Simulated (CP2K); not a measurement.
**YB$_{2}$: 6 runs along one coordinate**

System: YB$_{2}$ (3 atoms in the cell).
Method: Kohn-Sham DFT of a periodic cell, PBE, GTH-PBE with UZH-TZVP basis, no spin polarisation (CP2K 2026.2).

The 6 runs differ only in the geometry, by an even scaling of the cell at fixed fractional positions. The structure derives from an entry of the Crystallography Open Database.

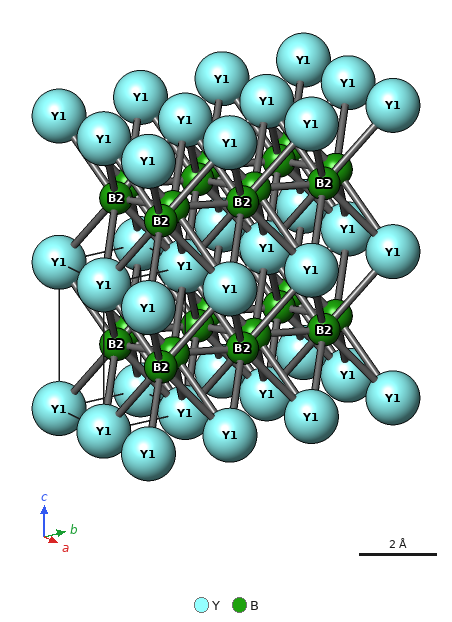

Figure 1. The structure of run 4 (ball-and-stick view of the cell of the calculation, repeated 2 × 3 × 2, seen slightly off an axis; atoms are numbered from 1 in the order of the input).

### Input of run 4
```
&GLOBAL
  PROJECT yb2_eos
  RUN_TYPE ENERGY_FORCE
  PRINT_LEVEL LOW
&END GLOBAL
&FORCE_EVAL
  METHOD QS
  STRESS_TENSOR ANALYTICAL
  &DFT
    BASIS_SET_FILE_NAME BASIS_MOLOPT_UZH
    POTENTIAL_FILE_NAME POTENTIAL_UZH
    WFN_RESTART_FILE_NAME previous-RESTART.kp
    &MGRID
      CUTOFF 450
      REL_CUTOFF 60
      NGRIDS 4
    &END MGRID
    &QS
      METHOD GPW
      EPS_DEFAULT 1.0E-10
    &END QS
    &KPOINTS
      SCHEME MONKHORST-PACK 9 9 7
      GAMMA_CENTERED T
      SYMMETRY T
      SYMMETRY_BACKEND SPGLIB
    &END KPOINTS
    &SCF
      SCF_GUESS RESTART
      EPS_SCF 1.0E-6
      MAX_SCF 100
      ADDED_MOS 15
      CHOLESKY OFF
      EPS_EIGVAL 1.0E-7
      &DIAGONALIZATION ON
        ALGORITHM STANDARD
      &END DIAGONALIZATION
      &MIXING ON
        METHOD BROYDEN_MIXING
        ALPHA 0.4
        BETA 1.5
        NBUFFER 8
      &END MIXING
      &SMEAR ON
        METHOD FERMI_DIRAC
        ELECTRONIC_TEMPERATURE [K] 580.226
      &END SMEAR
    &END SCF
    &XC
      &XC_FUNCTIONAL PBE
      &END XC_FUNCTIONAL
    &END XC
    &PRINT
      &KPOINTS ON
      &END KPOINTS
      &MULLIKEN ON
      &END MULLIKEN
      &MO ON
        ENERGIES T
        OCCUPATION_NUMBERS T
        &EACH
          QS_SCF 0
        &END EACH
        ADD_LAST NUMERIC
      &END MO
    &END PRINT
  &END DFT
  &SUBSYS
    &CELL
      A 3.3260827569 0.0000000000 0.0000000000
      B -1.6630413785 2.8804721626 0.0000000000
      C 0.0000000000 0.0000000000 3.8719742523
      PERIODIC XYZ
    &END CELL
    &COORD
      Y   0.0000000000 0.0000000000 0.0000000000
      B   1.6630413786 0.9601573874 1.9359871261
      B   -0.0000000002 1.9203147752 1.9359871261
    &END COORD
    &KIND Y
      BASIS_SET TZVP-MOLOPT-PBE-GTH-q11
      POTENTIAL GTH-PBE-q11
    &END KIND
    &KIND B
      BASIS_SET TZVP-MOLOPT-PBE-GTH-q3
      POTENTIAL GTH-PBE-q3
    &END KIND
    &PRINT
      &ATOMIC_COORDINATES ON
      &END ATOMIC_COORDINATES
      &CELL ON
      &END CELL
      &SYMMETRY ON
      &END SYMMETRY
    &END PRINT
  &END SUBSYS
  &PRINT
    &FORCES ON
    &END FORCES
    &STRESS_TENSOR ON
    &END STRESS_TENSOR
  &END PRINT
&END FORCE_EVAL
```

Command:
```bash
OMP_NUM_THREADS=1 cp2k.psmp -i yb2_eos.inp -o yb2_eos.out
```

Lattice vectors (Å) and fractional positions of run 4:
```
   3.326083    0.000000    0.000000
  -1.663041    2.880472    0.000000
   0.000000    0.000000    3.871974
Y   0.000000  0.000000  0.000000
B   0.666667  0.333333  0.500000
B   0.333333  0.666667  0.500000
```

Run 3 differs from it as follows:
```diff
-      A 3.3260827569 0.0000000000 0.0000000000
-      B -1.6630413785 2.8804721626 0.0000000000
-      C 0.0000000000 0.0000000000 3.8719742523
+      A 3.2820234929 0.0000000000 0.0000000000
+      B -1.6410117464 2.8423157207 0.0000000000
+      C 0.0000000000 0.0000000000 3.8206837859
-      B   1.6630413786 0.9601573874 1.9359871261
-      B   -0.0000000002 1.9203147752 1.9359871261
+      B   1.6410117466 0.9474385735 1.9103418930
+      B   -0.0000000001 1.8948771472 1.9103418930
```

### Results, with one run withheld

```csv
run,volume per atom (Å³),"free energy per atom, from the lowest run given (meV)",pressure (GPa)
1,11.396,21.14,11.21
2,11.638,7.41,7.05
3,11.880,?,?
4,12.365,0.00,−3.29
5,12.608,7.15,−6.12
6,12.850,18.41,−8.69
```

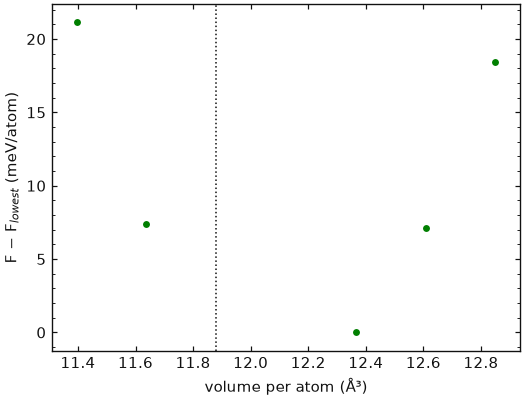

Figure 2. Free energy per atom of the runs given; the dotted line marks run 3.

Fit the runs given and predict run 3.

A cubic polynomial in V^(−2/3) (the Birch–Murnaghan form), fitted to the 5 runs given, misses them by at most 0.01 meV per atom. With x = V^(−2/3) − 0.18922 Å⁻², it reads F = −2.5966 − 311.7 x + 3.8886e+05 x² − 2.7234e+05 x³ (meV per atom). At run 3 it gives −0.34 meV per atom, and the run itself gives −0.36. The slope of the fit gives a pressure −dF/dV of 3.28 GPa there, and the run prints 3.27 GPa. The fit has its minimum at 12.111 Å³ per atom, where V d²F/dV² gives 164 GPa. Cell shape and fractional positions are held, so this is the stiffness under even scaling; the relaxed bulk modulus wasn't computed.

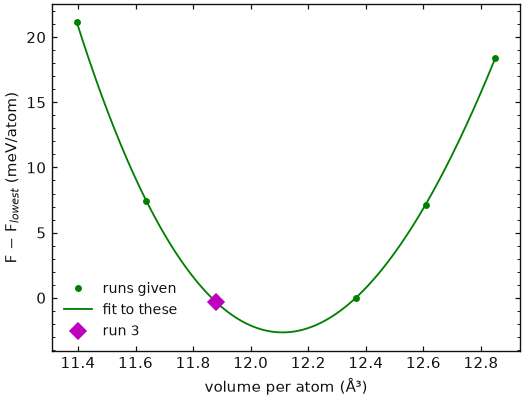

Figure 3. The fit and the withheld run.

### Some lines of the output (run 3)
```
[...]
 CELL| Volume [angstrom^3]:                                            35.641428
 CELL_REF| Volume [angstrom^3]:                                        35.641428
                        Smear method:                                FERMI_DIRAC
  Step     Update method      Time    Convergence         Total energy    Change
  Fermi energy:                                                 0.36383568007227
  Total energy:                                               -43.91525782650515
  Total energy (extrapolated to T->0):                        -43.91510203806263
 MO| E(Fermi):            0.363836 a.u.          9.900472 eV
```

Timing: 6 timed runs behind this (PBE single point; inputs of 3 atoms) needed 2.1 to 3.3 min of wall time each (median 2.5 min), on one thread of Intel Xeon Platinum 8488C (Sapphire Rapids). The hosts were shared with other jobs, which can slow a run.
